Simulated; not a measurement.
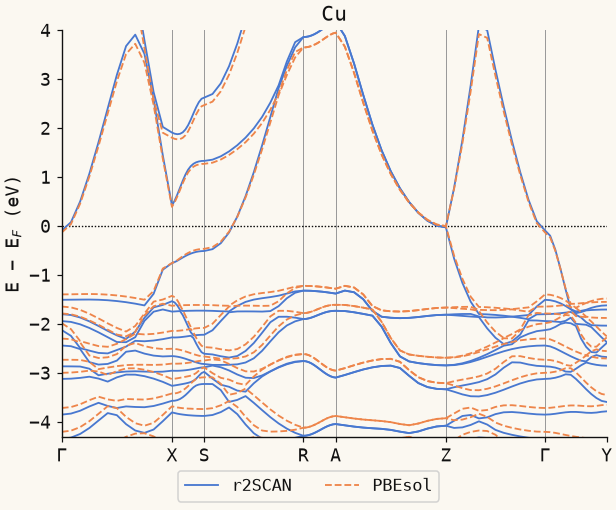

Band structures of Cu, space group Cmcm, 2 atoms in the primitive cell (a = 4.16 Å, b = 4.16 Å, c = 2.48 Å, α = 90.00°, β = 90.00°, γ = 145.93°), by two methods on the same cell. Each is counted from its own Fermi level.

How do the methods compare?

Answer. Both give a metal. Levels within 1 eV of the Fermi level differ by 0.03 eV on average and by 0.06 eV at most (between Z and Γ). Filled levels 1 to 5 eV under it lie 0.14 eV higher on average in PBEsol than in r2SCAN.

Settings. r2SCAN: all-electron LAPW, no spin polarisation, no spin-orbit coupling, 11×11×11 k mesh, Fermi-Dirac smearing of 0.05 eV. PBEsol: all-electron LAPW, no spin polarisation, no spin-orbit coupling, 11×11×11 k mesh, Fermi-Dirac smearing of 0.05 eV.

In reduced coordinates of the cell that was run, X is (0.273, 0.273, 0), S is (0, 0.5, 0), R is (0, 0.5, 0.5), A is (0.273, 0.273, 0.5), Z is (0, 0, 0.5) and Y is (−0.5, 0.5, 0). This isn't the form of Cu at room conditions, which is fcc.

Wall-clock times with 2 atoms in the input: r2SCAN band structure, 51 s on one thread of AMD EPYC 7R43 (Zen 3); PBEsol band structure, 1.8 min on one thread of Intel Xeon at 2.5 GHz (Skylake/Cascade Lake). Each time covers all that its run computed. The hosts were shared, so the times are rough. The program was a development build.
